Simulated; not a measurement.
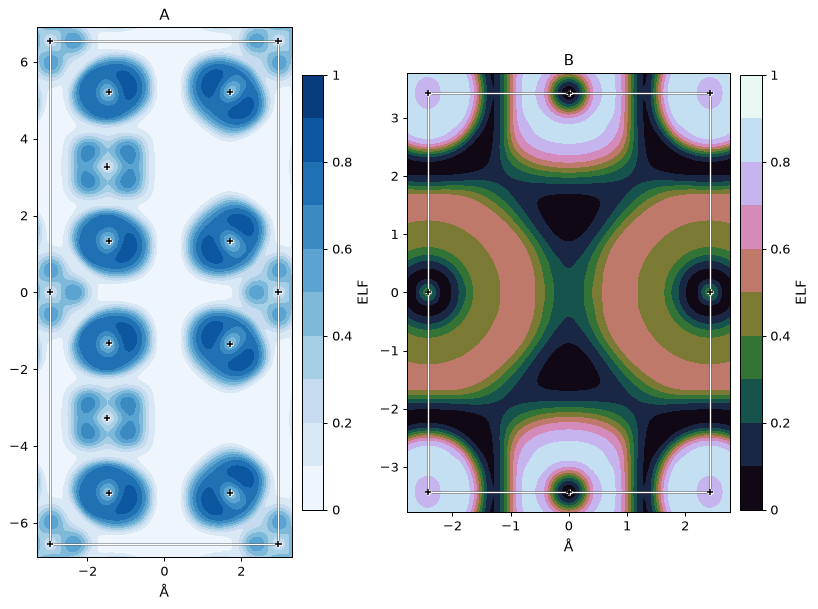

The electron localisation function of 2 systems, each on a plane through atoms (crosses mark nuclei in the plane).

These are results of DFT, PBEsol, plane waves, PAW, not measurements.

System 1: Ca3BiN, the (101̄) plane of the conventional cell. Space group Pm-3m; a structure from a database of computed crystals, not necessarily the ambient phase; started from the database structure prototype, which need not be the ambient phase.

```
CELL_PARAMETERS angstrom
4.84522 0.00000 0.00000
0.00000 4.84522 0.00000
0.00000 0.00000 4.84522
ATOMIC_POSITIONS crystal
Ca 0.50000 0.00000 0.50000
Ca 0.00000 0.50000 0.50000
Ca 0.50000 0.50000 0.00000
Bi 0.00000 0.00000 0.00000
N 0.50000 0.50000 0.50000
```

System 2: PdF4, the (11̄0) plane of the conventional cell. Space group Fdd2; a structure from a database of computed crystals, not necessarily the ambient phase; started from the database structure prototype, which need not be the ambient phase.

```yaml
crystal:
  lattice:
    - [9.21644, 0.00000, 0.00000]
    - [0.00000, -9.31055, 0.00000]
    - [0.00000, 0.00000, -5.94184]
  atoms:
    - { symbol: Pd, position: [0.50000, 0.50000, 0.73815] }
    - { symbol: Pd, position: [0.00000, 0.00000, 0.73815] }
    - { symbol: Pd, position: [0.00000, 0.50000, 0.23815] }
    - { symbol: Pd, position: [0.50000, 0.00000, 0.23815] }
    - { symbol: Pd, position: [0.75000, 0.75000, 0.98815] }
    - { symbol: Pd, position: [0.25000, 0.25000, 0.98815] }
    - { symbol: Pd, position: [0.25000, 0.75000, 0.48815] }
    - { symbol: Pd, position: [0.75000, 0.25000, 0.48815] }
    - { symbol: F, position: [0.85680, 0.65224, 0.77512] }
    - { symbol: F, position: [0.35680, 0.15224, 0.77512] }
    - { symbol: F, position: [0.35680, 0.65224, 0.27512] }
    - { symbol: F, position: [0.85680, 0.15224, 0.27512] }
    - { symbol: F, position: [0.64320, 0.84776, 0.77512] }
    - { symbol: F, position: [0.14320, 0.34776, 0.77512] }
    - { symbol: F, position: [0.14320, 0.84776, 0.27512] }
    - { symbol: F, position: [0.64320, 0.34776, 0.27512] }
    - { symbol: F, position: [0.60584, 0.59702, 0.99431] }
    - { symbol: F, position: [0.10584, 0.09702, 0.99431] }
    - { symbol: F, position: [0.10584, 0.59702, 0.49431] }
    - { symbol: F, position: [0.60584, 0.09702, 0.49431] }
    - { symbol: F, position: [0.89416, 0.90298, 0.99431] }
    - { symbol: F, position: [0.39416, 0.40298, 0.99431] }
    - { symbol: F, position: [0.39416, 0.90298, 0.49431] }
    - { symbol: F, position: [0.89416, 0.40298, 0.49431] }
    - { symbol: F, position: [0.14416, 0.84702, 0.74431] }
    - { symbol: F, position: [0.64416, 0.34702, 0.74431] }
    - { symbol: F, position: [0.64416, 0.84702, 0.24431] }
    - { symbol: F, position: [0.14416, 0.34702, 0.24431] }
    - { symbol: F, position: [0.35584, 0.65298, 0.74431] }
    - { symbol: F, position: [0.85584, 0.15298, 0.74431] }
    - { symbol: F, position: [0.85584, 0.65298, 0.24431] }
    - { symbol: F, position: [0.35584, 0.15298, 0.24431] }
    - { symbol: F, position: [0.60680, 0.59776, 0.52512] }
    - { symbol: F, position: [0.10680, 0.09776, 0.52512] }
    - { symbol: F, position: [0.10680, 0.59776, 0.02512] }
    - { symbol: F, position: [0.60680, 0.09776, 0.02512] }
    - { symbol: F, position: [0.89320, 0.90224, 0.52512] }
    - { symbol: F, position: [0.39320, 0.40224, 0.52512] }
    - { symbol: F, position: [0.39320, 0.90224, 0.02512] }
    - { symbol: F, position: [0.89320, 0.40224, 0.02512] }
```

### Which map belongs to which system?

Panel A is system 2, PdF4: the plane holds Pd and F. Pd–F (1.84 Å): the ELF peaks at about 0.70 in the valence shell of F, 0.6 Å from its nucleus, and is about 0.25 at the midpoint (no localised pair shows between them). Panel B is system 1, Ca3BiN: the plane holds Ca, Bi and N. Ca–N (2.42 Å): the ELF peaks at about 0.80 in the valence shell of N, 0.7 Å from its nucleus, and is about 0.15 at the midpoint: a largely ionic contact.

Timing: of two timed runs behind this (PBEsol relaxation; inputs of 5 to 10 atoms), the shorter took 4.9 s of wall time and the longer 81 s, on 4 threads of Arm Neoverse V2. Launch command of the longer: `dft run input.yaml --threads 4 --pin off --max-ram 4608MiB --backend cpu --events-out ev --progress --plain --runs-dir out`. The hosts were shared, so the times are rough. The program was a development build.
